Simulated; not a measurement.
Input structure:

```xyz
9
Lattice="3.1274 0.0000 0.0000 0.0000 3.4471 0.0000 0.0000 0.0000 24.2225" Properties=species:S:1:pos:R:3 pbc="T T T"
B     0.0000    1.7236    8.5484
Hf    1.5637    0.0000    9.4512
B     0.0000    1.7236   10.3540
B     1.5637    1.7236   11.2568
Hf    0.0000    0.0000   12.1763
B     1.5637    1.7236   13.0770
B     0.0000    1.7236   13.9664
Hf    1.5637    0.0000   14.9989
B     0.0000    1.7236   15.6741
```

Question: What would you see if this were drawn?

Answer: Chemical formula HfB2. In the cell are 3 Hf, 6 B, which makes 3 formula units. Neighbours within bonding distance: Hf 14 to 18 (mean 15.3) and B 5 to 9 (mean 7.7). Some metal-metal contacts may not be counted.

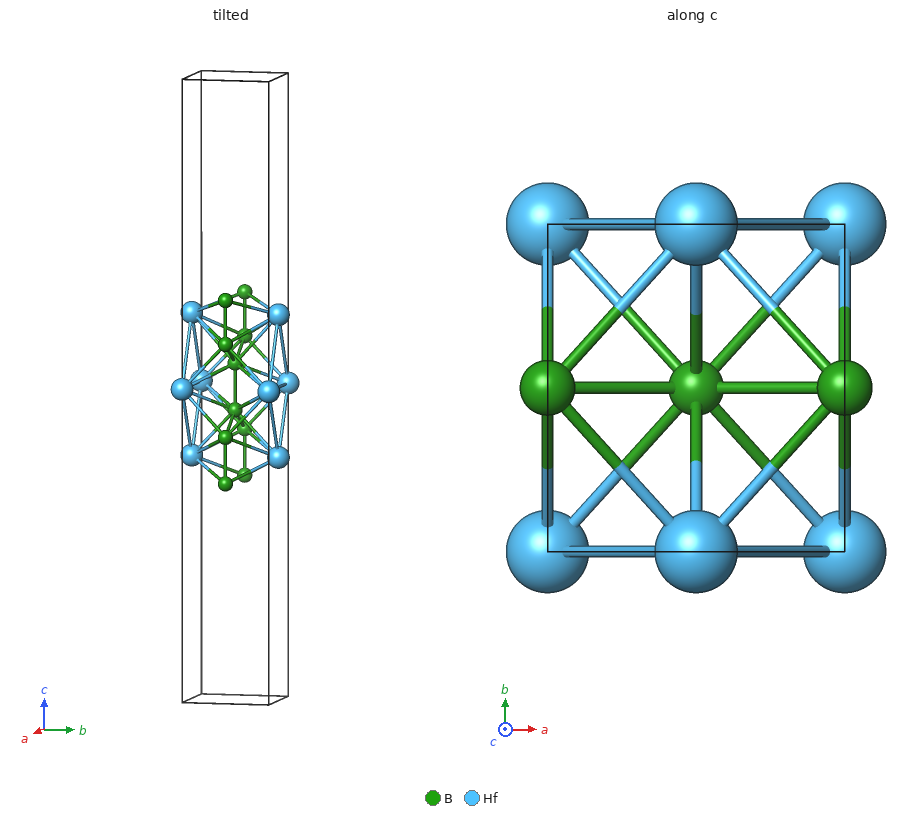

We look at a ball-and-stick model of the crystal slightly off an axis and along the c axis. The lines enclose the simulation cell; boundary atoms appear with their images. Colours: hafnium blue, boron green.

The cell started as a structure based on an entry of the Crystallography Open Database, from which, or from its relaxed cell, a slab was cut. The atoms were relaxed in a fixed cell with DFT PBEsol, scalar-relativistic, plane waves, PAW, but for four held in place.

Some atoms or directions were held in place while the rest relaxed, and force components of up to 1.7 eV/Å remain.

Run time: a run of the PBEsol relaxation behind this (9 atoms in its input) took 2.7 min on one thread (processor not recorded). The program was a development build.
